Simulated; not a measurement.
**Mending a single-point calculation on C**

System: C (R-3m, 14 atoms in the cell).
Method of run 1: DFT, PBE, plane waves, PAW.

The structure derives from an entry of the Crystallography Open Database. Text and figures count atoms from 1; the logs count them from 0 in places.

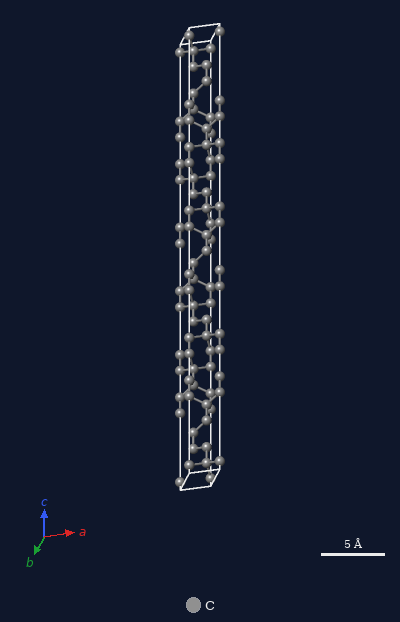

**Figure 1.** The input geometry (ball-and-stick view of the cell 3 times as large as that of the calculation, set on its symmetry axes, seen at an oblique angle). An atom can appear more than once, as a periodic image. Near neighbours in the periodic cell (some may lie outside the picture): C has 4 C at 1.54 to 1.57 Å.

## The input, run 1
```yaml
crystal:
  lattice:
    - [1.2605908737, 0.7278024803, 14.4911104823]
    - [-1.2605908737, 0.7278024803, 14.4911104823]
    - [0.0, -1.4556049605, 14.4911104823]
  atoms:
    - { symbol: C, position: [0.0177845585, 0.0177845585, 0.0177845585] }
    - { symbol: C, position: [0.9822154415, 0.9822154415, 0.9822154415] }
    - { symbol: C, position: [0.1726033077, 0.1726033077, 0.1726033077] }
    - { symbol: C, position: [0.8273966923, 0.8273966923, 0.8273966923] }
    - { symbol: C, position: [0.2081470494, 0.2081470494, 0.2081470494] }
    - { symbol: C, position: [0.7918529506, 0.7918529506, 0.7918529506] }
    - { symbol: C, position: [0.2681325685, 0.2681325685, 0.2681325685] }
    - { symbol: C, position: [0.7318674315, 0.7318674315, 0.7318674315] }
    - { symbol: C, position: [0.3036793662, 0.3036793662, 0.3036793662] }
    - { symbol: C, position: [0.6963206338, 0.6963206338, 0.6963206338] }
    - { symbol: C, position: [0.4104737028, 0.4104737028, 0.4104737028] }
    - { symbol: C, position: [0.5895262972, 0.5895262972, 0.5895262972] }
    - { symbol: C, position: [0.4465794463, 0.4465794463, 0.4465794463] }
    - { symbol: C, position: [0.5534205537, 0.5534205537, 0.5534205537] }
basis:
  ecutwfc: 420
kpoints:
  mp_grid: { grid: [12, 12, 12] }
hamiltonian:
  xc: pbe
scf:
  max_iter: 75
output:
  forces: true
  eigenvalues: true
  stress: true
```

Command:
```bash
dft run input.yaml --threads 4 --pin off --max-ram 9216MiB --backend cpu --events-out ev --progress --plain --runs-dir out
```

Hardware: 4 threads of Intel Xeon @ 2.50GHz (Skylake/Cascade Lake), 189 GiB of memory available, shared host.

## Output (run 1)
```
Error: YAML parse error: `scf.occupations.method` is required: fixed only where the cell keeps a band gap throughout the run, explicit beside scf.occupations.values (under evaluate: without them), else a smearing such as fermi_dirac (scf.occupations.width is optional; its entry in the input reference gives the default)
```

Question: What went wrong, and how is the input to be mended?

Answer: The input was spoiled on purpose: no occupation method (`scf.occupations`). The program refused the input: “YAML parse error: `scf.occupations.method` is required: fixed only where the cell keeps a band gap throughout the run, explicit beside scf.occupations.values (under evaluate: without them), else a smearing such as fermi_dirac (scf.occupations.width is optional; its entry in the input reference gives the default)”

A run of the same system that converges differs from this input as follows (lines with − go, lines with + come):
```diff
-  max_iter: 75
+  occupations: { method: gaussian, width: 0.05 }
```

## Output, shortened to warnings, some set-up lines, iterations and results (run 2)
```
Basis set: ecut = 420 eV, 1579 PW (Γ), FFT grids on a1−a3, a2−a3, a3, exchange–correlation on 36×36×200 points (8 copies of the dense FFT grid, shifted against one another)
Symmetry: 12 space group operations
k-points: 189 of 1728
Initial density: superposition of atomic densities (neutral atoms: chi_scale 0, normalization atom), corrected by the library's trained network
[...]
SCF iter   1: F=—  HF=-3511.239500 eV  |F-HF|=—  |Δ(HF+E_count)|=         —  Δρ=2.86e-3  dr2=3.81e-3  ethr=1.77e-3  ⟨swp⟩=6.1  Hψ=36201  notcnv=0  defer=256
SCF iter   2: F=—  HF=-3511.239521 eV  |F-HF|=—  |Δ(HF+E_count)|=   2.13e-5  Δρ=1.29e-3  dr2=5.52e-4  ethr=6.80e-6  ⟨swp⟩=2.0  Hψ=13961  notcnv=0  defer=548
SCF iter   3: F=—  HF=-3511.239790 eV  |F-HF|=—  |Δ(HF+E_count)|=   2.69e-4  Δρ=3.38e-4  dr2=4.89e-5  ethr=9.86e-7  ⟨swp⟩=2.4  Hψ=10773  notcnv=0  defer=40
SCF iter   4: F=—  HF=-3511.239824 eV  |F-HF|=—  |Δ(HF+E_count)|=   3.45e-5  Δρ=7.48e-5  dr2=1.81e-6  ethr=8.74e-8  ⟨swp⟩=2.1  Hψ=10358  notcnv=0  defer=40
SCF iter   5: F=-3511.239826 eV  HF=-3511.239826 eV  |F-HF|=3.12e-8  |Δ(HF+E_count)|=   1.72e-6  Δρ=1.22e-5  dr2=9.43e-8  ethr=3.23e-9  ⟨swp⟩=2.1  Hψ=11684  notcnv=0  defer=40
SCF iter   6: F=-3511.239826 eV  HF=-3511.239826 eV  |F-HF|=1.84e-9  |Δ(HF+E_count)|=   1.16e-8  Δρ=2.68e-6  dr2=4.66e-9  ethr=1.68e-10  ⟨swp⟩=6.4  Hψ=28453  notcnv=0
SCF 1 converged in 6 iterations: F = -3511.239826 eV  dr2 = 4.66e-9
SCF converged after 6 iterations
Free energy (F): -3511.239826 eV
Harris-Foulkes:  -3511.239826 eV  (|F-HF|=1.84e-9)
Internal energy: -3511.239826 eV  (E = F + TS)
E sigma→0 (E₀):  -3511.239826 eV
Fermi energy:    15.514777 eV
--- Per-component energies (eV) ---
  E_band       = 239.797047
  E_kinetic    = 1289.469938
  E_local      = -861.208438  (includes V_loc(G=0)·N_el)
  E_nonlocal   = 372.917613
  E_hartree    = 188.816505
  E_xc         = -681.492429
  E_vxc        = -846.010757  (∫ρ·V_xc dr)
  E_paw        = -1388.883129  (= ΣΔE_a)
  E_vpaw       = -93.003758  (= ΣTr[D̂ρ^β])
  E_aug_tail   = 0.000124  (compensation charges beyond the density's cutoff)
  E_ewald      = -2430.860010
  E_smearing   = -0.000000  (= −TS)
  E_closure    = -0.000000  (closes the sum)
  Σ components = -3511.239826   (vs F -3511.239826, Δ=0.00e0)
--- Forces (eV/Å), atoms counted from 1 ---
  atom   1  C      0.00000000     0.00000000     0.00004493
  atom   2  C      0.00000000    -0.00000000    -0.00004493
  atom   3  C      0.00000000     0.00000000    -0.00003666
  atom   4  C      0.00000000    -0.00000000     0.00003666
  atom   5  C      0.00000000    -0.00000000     0.00006814
  atom   6  C      0.00000000     0.00000000    -0.00006814
  atom   7  C      0.00000000    -0.00000000    -0.00009718
  atom   8  C      0.00000000     0.00000000     0.00009718
  atom   9  C      0.00000000     0.00000000     0.00008983
  atom  10  C      0.00000000    -0.00000000    -0.00008983
  atom  11  C      0.00000000    -0.00000000    -0.00004348
  atom  12  C      0.00000000     0.00000000     0.00004348
  atom  13  C      0.00000000    -0.00000000     0.00003830
  atom  14  C      0.00000000     0.00000000    -0.00003830
  max |Σ_I F_I| component: 0.00e0 eV/Å
--- Stress (GPa, compression-positive) ---
       -0.000392       0.000000       0.000000
        0.000000      -0.000392       0.000000
        0.000000       0.000000       0.001475
  P = ⅓ Tr σ = 0.0002 GPa (0.002 kbar)
```

## The two runs side by side

```csv
quantity,run 1,run 2
outcome,refused,converged
free energy per atom (eV),–,−250.8028
gap on the mesh (eV),–,4.41
pressure (GPa),–,0.00
volume per atom (Å³),–,5.70
largest force (eV/Å),–,0.000
SCF iterations,–,6
irreducible k-points,–,189
plane waves at Γ,–,1579
```
